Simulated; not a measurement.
**Al: molecular dynamics (part 4 of 4)**

Al (18 atoms in the cell); DFT PBE+D3(BJ), scalar-relativistic, plane waves, PAW, no spin polarisation; cutoff 420 eV, 3×3×3 k-mesh, Fermi–Dirac smearing of 0.05 eV. The structure derives from a Materials Project entry. It belongs to a series of runs on one base structure; here: dynamics (NVT, Nosé–Hoover thermostat) at 450 K, volume × 1.01.

Geometry of the input (Å; fractional positions):
```
4.2327  2.4437  -4.8830
-0.0000  -4.8875  -4.8830
-4.2327  2.4437  -4.8830
Al 0.9722  0.3056  0.9722
Al 0.9722  0.9722  0.3056
Al 0.3056  0.3056  0.6389
Al 0.6389  0.3056  0.3056
Al 0.3056  0.9722  0.9722
Al 0.9722  0.6389  0.6389
Al 0.3056  0.6389  0.3056
Al 0.6389  0.9722  0.6389
Al 0.6389  0.6389  0.9722
Al 0.0278  0.3611  0.3611
Al 0.0278  0.0278  0.6944
Al 0.3611  0.3611  0.0278
Al 0.6944  0.3611  0.6944
Al 0.3611  0.0278  0.3611
Al 0.0278  0.6944  0.0278
Al 0.3611  0.6944  0.6944
Al 0.6944  0.0278  0.0278
Al 0.6944  0.6944  0.3611
```

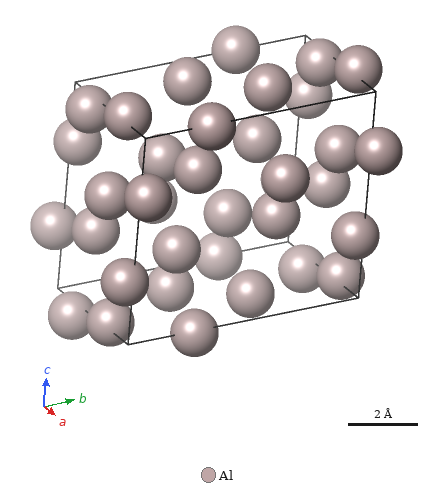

The geometry at step 51 of the log (spheres-only view of the cell of the calculation, seen slightly off an axis).

**Trajectory as extended XYZ, continued**
```
18
Lattice="4.2327 2.4437 -4.8830 -0.0000 -4.8875 -4.8830 -4.2327 2.4437 -4.8830" Properties=species:S:1:pos:R:3:forces:R:3 step=41 time_fs=123.0 energy=-9679.84041 temperature=375.7 pressure_GPa=-2.40
Al   -0.0061    3.2032  -10.9297    0.0331   0.2273   0.0221
Al    2.8713   -1.6526  -10.9784   -0.0527   0.0134   0.1038
Al   -1.3897    0.8319   -6.0824   -0.1348   0.0010   0.1242
Al    1.4541    0.8157   -6.0801   -0.0181   0.0381  -0.1069
Al   -2.7879   -1.6285  -11.0725   -0.1524  -0.1490   0.4203
Al    1.3568    0.8033  -11.0114    0.0991  -0.0424   0.5012
Al    0.0754   -1.6394   -6.0319   -0.1866  -0.0400  -0.0996
Al    0.0326   -1.6211  -11.1113   -0.0586  -0.0013   0.4474
Al   -1.4294    0.7967  -11.1314    0.0873   0.2209   0.4736
Al   -1.3674   -0.7418   -3.7327   -0.4610  -0.7215   0.1846
Al   -2.8638    1.6937   -3.6803   -0.1580  -0.2418  -0.1622
Al    1.5348   -0.7989   -3.6961   -0.3213  -0.1065   0.0390
Al   -0.0388    1.6315   -8.4257    0.4751  -0.1826  -0.5116
Al   -0.1276    1.5210   -3.6574    0.5473   0.6463  -0.0729
Al    0.0807   -3.1638   -3.6467   -0.3720  -0.0803  -0.2139
Al   -1.4310   -0.8839   -8.2999    0.3072   0.2364  -0.6695
Al    2.7326    1.7142   -3.5884    0.2517  -0.1742  -0.6528
Al    1.3033   -0.8812   -8.6853    0.1146   0.3562   0.1732
18
Lattice="4.2327 2.4437 -4.8830 -0.0000 -4.8875 -4.8830 -4.2327 2.4437 -4.8830" Properties=species:S:1:pos:R:3:forces:R:3 step=44 time_fs=132.0 energy=-9679.62521 temperature=289.2 pressure_GPa=-2.08
Al   -0.0447    3.1971  -10.9149    0.2197   0.2775  -0.0565
Al    2.8651   -1.6331  -10.9917    0.0335  -0.1097   0.2013
Al   -1.4010    0.8102   -6.1052   -0.1778   0.1708   0.0756
Al    1.4566    0.8036   -6.0502   -0.1073   0.2492  -0.2157
Al   -2.7504   -1.5935  -11.0746   -0.3257  -0.3576   0.4769
Al    1.3367    0.7743  -11.0204    0.0343   0.1439   0.6565
Al    0.0449   -1.6157   -6.0130   -0.1114  -0.1807  -0.1503
Al    0.0592   -1.6019  -11.1139   -0.1659  -0.1729   0.5522
Al   -1.4701    0.8205  -11.1589    0.2733   0.2462   0.5086
Al   -1.3332   -0.7544   -3.7619   -0.6266  -0.6556   0.3181
Al   -2.8760    1.7042   -3.6860   -0.1212  -0.3848  -0.2798
Al    1.5254   -0.8039   -3.7304   -0.0672  -0.0661   0.2379
Al   -0.0152    1.6916   -8.4357    0.3775  -0.4706  -0.4484
Al   -0.1372    1.5375   -3.6491    0.6097   0.3928  -0.1269
Al    0.1273   -3.1370   -3.6620   -0.5199  -0.1883  -0.1505
Al   -1.4171   -0.9757   -8.2714    0.2596   0.7013  -0.7603
Al    2.7617    1.7035   -3.5511    0.1615  -0.1256  -0.8793
Al    1.2682   -0.9275   -8.6509    0.2536   0.5302   0.0407
18
Lattice="4.2327 2.4437 -4.8830 -0.0000 -4.8875 -4.8830 -4.2327 2.4437 -4.8830" Properties=species:S:1:pos:R:3:forces:R:3 step=46 time_fs=138.0 energy=-9679.49070 temperature=233.7 pressure_GPa=-1.87
Al   -0.0675    3.1974  -10.9057    0.3295   0.2858  -0.1387
Al    2.8612   -1.6215  -10.9975    0.0822  -0.1681   0.2168
Al   -1.4114    0.7980   -6.1193   -0.1857   0.2490   0.0315
Al    1.4567    0.7992   -6.0332   -0.1843   0.3639  -0.2782
Al   -2.7301   -1.5752  -11.0684   -0.3890  -0.4359   0.4618
Al    1.3238    0.7567  -11.0162    0.0290   0.2882   0.6464
Al    0.0223   -1.6023   -6.0026   -0.0399  -0.2526  -0.2036
Al    0.0746   -1.5914  -11.1070   -0.2555  -0.2922   0.5484
Al   -1.4935    0.8405  -11.1693    0.3719   0.1987   0.4781
Al   -1.3199   -0.7737   -3.7768   -0.6751  -0.4969   0.4169
Al   -2.8863    1.7053   -3.6942   -0.0531  -0.4134  -0.2983
Al    1.5175   -0.8084   -3.7500    0.0922  -0.0041   0.3660
Al    0.0070    1.7251   -8.4499    0.2794  -0.6143  -0.3549
Al   -0.1340    1.5555   -3.6455    0.5953   0.0773  -0.1562
Al    0.1506   -3.1216   -3.6750   -0.5552  -0.2847  -0.0619
Al   -1.4034   -1.0272   -8.2643    0.1080   0.9532  -0.7496
Al    2.7841    1.6942   -3.5398    0.0753  -0.0739  -0.8988
Al    1.2483   -0.9505   -8.6269    0.3751   0.6201  -0.0257
18
Lattice="4.2327 2.4437 -4.8830 -0.0000 -4.8875 -4.8830 -4.2327 2.4437 -4.8830" Properties=species:S:1:pos:R:3:forces:R:3 step=49 time_fs=147.0 energy=-9679.35859 temperature=180.5 pressure_GPa=-1.65
Al   -0.0939    3.2048  -10.8955    0.4508   0.2832  -0.2937
Al    2.8576   -1.6081  -11.0013    0.1327  -0.2123   0.1779
Al   -1.4317    0.7857   -6.1401   -0.1619   0.3089  -0.0197
Al    1.4521    0.8015   -6.0144   -0.2968   0.4660  -0.3491
Al   -2.7086   -1.5581  -11.0480   -0.4023  -0.4495   0.3477
Al    1.3051    0.7374  -10.9945    0.0714   0.4645   0.4804
Al   -0.0126   -1.5882   -5.9920    0.0869  -0.3064  -0.2983
Al    0.0915   -1.5830  -11.0834   -0.3843  -0.4332   0.4341
Al   -1.5199    0.8753  -11.1739    0.4624   0.0248   0.3761
Al   -1.3162   -0.8143   -3.7888   -0.6706  -0.1818   0.5543
Al   -2.9027    1.6972   -3.7137    0.1280  -0.3258  -0.2227
Al    1.5081   -0.8151   -3.7705    0.2582   0.0987   0.5095
Al    0.0471    1.7606   -8.4795    0.0966  -0.7880  -0.1570
Al   -0.1148    1.5832   -3.6438    0.5204  -0.4615  -0.1727
Al    0.1726   -3.1058   -3.6957   -0.5352  -0.4516   0.1022
Al   -1.3810   -1.0816   -8.2715   -0.2357   1.2099  -0.6554
Al    2.8196    1.6786   -3.5439   -0.0942   0.0326  -0.7274
Al    1.2278   -0.9701   -8.5910    0.5737   0.7216  -0.0863
18
Lattice="4.2327 2.4437 -4.8830 -0.0000 -4.8875 -4.8830 -4.2327 2.4437 -4.8830" Properties=species:S:1:pos:R:3:forces:R:3 step=51 time_fs=153.0 energy=-9679.34129 temperature=177.0 pressure_GPa=-1.62
Al   -0.1047    3.2143  -10.8931    0.4878   0.2714  -0.4005
Al    2.8571   -1.6024  -11.0008    0.1395  -0.2083   0.1235
Al   -1.4481    0.7823   -6.1544   -0.1225   0.3082  -0.0318
Al    1.4444    0.8104   -6.0073   -0.3418   0.4659  -0.3763
Al   -2.7006   -1.5538  -11.0284   -0.3686  -0.3963   0.2223
Al    1.2935    0.7315  -10.9717    0.1160   0.5114   0.3018
Al   -0.0350   -1.5835   -5.9894    0.1672  -0.2991  -0.3470
Al    0.0970   -1.5840  -11.0602   -0.4396  -0.4652   0.3073
Al   -1.5304    0.8996  -11.1706    0.4772  -0.1260   0.2970
Al   -1.3245   -0.8452   -3.7883   -0.6071   0.0191   0.6103
Al   -2.9121    1.6863   -3.7306    0.2869  -0.2032  -0.1115
Al    1.5057   -0.8182   -3.7765    0.2973   0.1482   0.5493
Al    0.0761    1.7722   -8.5024   -0.0497  -0.8623  -0.0077
Al   -0.0932    1.5955   -3.6454    0.4342  -0.7234  -0.1505
Al    0.1787   -3.1020   -3.7083   -0.4924  -0.5416   0.2058
Al   -1.3690   -1.0993   -8.2871   -0.4435   1.2528  -0.5697
Al    2.8424    1.6683   -3.5588   -0.2141   0.1026  -0.5191
Al    1.2228   -0.9719   -8.5681    0.6734   0.7457  -0.1032
18
Lattice="4.2327 2.4437 -4.8830 -0.0000 -4.8875 -4.8830 -4.2327 2.4437 -4.8830" Properties=species:S:1:pos:R:3:forces:R:3 step=54 time_fs=162.0 energy=-9679.44028 temperature=229.7 pressure_GPa=-1.76
Al   -0.1092    3.2354  -10.8995    0.4636   0.2279  -0.5227
Al    2.8597   -1.5986  -10.9974    0.0963  -0.1547   0.0270
Al   -1.4759    0.7844   -6.1769   -0.0273   0.2491  -0.0155
Al    1.4243    0.8350   -6.0055   -0.3232   0.3408  -0.3837
Al   -2.6971   -1.5565  -10.9937   -0.2866  -0.2563  -0.0001
Al    1.2787    0.7348  -10.9305    0.1807   0.4390  -0.0103
Al   -0.0649   -1.5835   -5.9941    0.2523  -0.2274  -0.3558
Al    0.0946   -1.5967  -11.0179   -0.4478  -0.3800   0.0974
Al   -1.5349    0.9329  -11.1587    0.4319  -0.3263   0.2090
Al   -1.3514   -0.8914   -3.7726   -0.3944   0.2452   0.6019
Al   -2.9188    1.6652   -3.7586    0.5103  -0.0126   0.1022
Al    1.5090   -0.8193   -3.7722    0.2471   0.1649   0.5046
Al    0.1184    1.7688   -8.5369   -0.3132  -0.8560   0.2028
Al   -0.0503    1.5964   -3.6513    0.2406  -0.7979  -0.0603
Al    0.1763   -3.1096   -3.7223   -0.4182  -0.5803   0.3182
Al   -1.3618   -1.0963   -8.3245   -0.5526   1.0885  -0.4388
Al    2.8715    1.6554   -3.5932   -0.3494   0.1697  -0.1717
Al    1.2317   -0.9566   -8.5356    0.6899   0.6666  -0.1041
18
Lattice="4.2327 2.4437 -4.8830 -0.0000 -4.8875 -4.8830 -4.2327 2.4437 -4.8830" Properties=species:S:1:pos:R:3:forces:R:3 step=56 time_fs=168.0 energy=-9679.56110 temperature=291.6 pressure_GPa=-1.92
Al   -0.1048    3.2535  -10.9121    0.4012   0.1767  -0.5551
Al    2.8631   -1.5986  -10.9945    0.0351  -0.0961  -0.0331
Al   -1.4953    0.7899   -6.1924    0.0616   0.1768   0.0131
Al    1.4055    0.8574   -6.0105   -0.2479   0.1788  -0.3698
Al   -2.6996   -1.5627  -10.9698   -0.2298  -0.1439  -0.1502
Al    1.2716    0.7444  -10.9022    0.2178   0.3103  -0.2243
Al   -0.0812   -1.5874   -6.0029    0.2789  -0.1526  -0.3126
Al    0.0857   -1.6116  -10.9873   -0.4071  -0.2390  -0.0259
Al   -1.5309    0.9506  -11.1471    0.3676  -0.4124   0.1859
Al   -1.3764   -0.9191   -3.7521   -0.1753   0.3428   0.5333
Al   -2.9155    1.6503   -3.7763    0.5995   0.0659   0.2437
Al    1.5154   -0.8174   -3.7611    0.1610   0.1352   0.4088
Al    0.1425    1.7526   -8.5574   -0.5140  -0.7483   0.3186
Al   -0.0170    1.5842   -3.6565    0.0810  -0.6453   0.0261
Al    0.1678   -3.1241   -3.7268   -0.3767  -0.5284   0.3570
Al   -1.3656   -1.0762   -8.3572   -0.4649   0.8746  -0.3464
Al    2.8858    1.6492   -3.6200   -0.3833   0.1820   0.0289
Al    1.2489   -0.9353   -8.5153    0.5952   0.5229  -0.0979
18
Lattice="4.2327 2.4437 -4.8830 -0.0000 -4.8875 -4.8830 -4.2327 2.4437 -4.8830" Properties=species:S:1:pos:R:3:forces:R:3 step=59 time_fs=177.0 energy=-9679.72038 temperature=377.9 pressure_GPa=-2.15
Al   -0.0886    3.2851  -10.9447    0.2676   0.0623  -0.5022
Al    2.8689   -1.6007  -10.9911   -0.0799   0.0093  -0.1024
Al   -1.5230    0.8023   -6.2156    0.2278   0.0252   0.0818
Al    1.3711    0.8952   -6.0270   -0.0670  -0.1394  -0.3174
Al   -2.7088   -1.5752  -10.9374   -0.1690   0.0318  -0.3510
Al    1.2661    0.7658  -10.8652    0.2751   0.0775  -0.5198
Al   -0.0994   -1.5966   -6.0238    0.2809  -0.0309  -0.2039
Al    0.0624   -1.6394  -10.9415   -0.3055   0.0473  -0.1580
Al   -1.5161    0.9674  -11.1247    0.2479  -0.4605   0.2029
Al   -1.4178   -0.9527   -3.7085    0.2135   0.4543   0.3565
Al   -2.8958    1.6292   -3.7969    0.5983   0.0723   0.4109
Al    1.5286   -0.8114   -3.7347   -0.0013   0.0507   0.1895
Al    0.1659    1.7105   -8.5807   -0.8121  -0.4372   0.4366
Al    0.0353    1.5510   -3.6633   -0.1586  -0.2738   0.1582
Al    0.1457   -3.1586   -3.7250   -0.3270  -0.3639   0.3623
Al   -1.3821   -1.0252   -8.4151   -0.1917   0.5333  -0.1804
Al    2.8985    1.6442   -3.6596   -0.3390   0.1601   0.2309
Al    1.2890   -0.8910   -8.4867    0.3400   0.1812  -0.0945
```

**Summary**

| quantity | value |
| --- | --- |
| outcome | finished |
| mean temperature over the second half | 292 K |
| trajectory | 59 steps, 177 fs |
| ensemble | nvt_nose_hoover |
| temperature in the input | 450.0 K |
| time step | 3.0 fs |
| space group of the start (tolerance 0.01 Å) | P6₃/mmc (194) |
| electrons treated | 54 |
| potential energy (free energy of the electrons) (last step) | −9679.7204 eV |
| Fermi energy (last step) | 7.776 eV |
| pressure (without the kinetic term) (last step) | −2.46 GPa |
| largest force (length of the vector) (last step) | 1.020 eV/Å |
| wall time | 75 s (CPU time 4.7 min) |
| peak memory | 0.91 GiB |

**Notes**

The program warns: the SCF threshold is looser than advised for the printed stress. So short a trajectory is not equilibrated. The mean temperature stays far from the 450 K of the thermostat over the second half: the run isn't equilibrated.
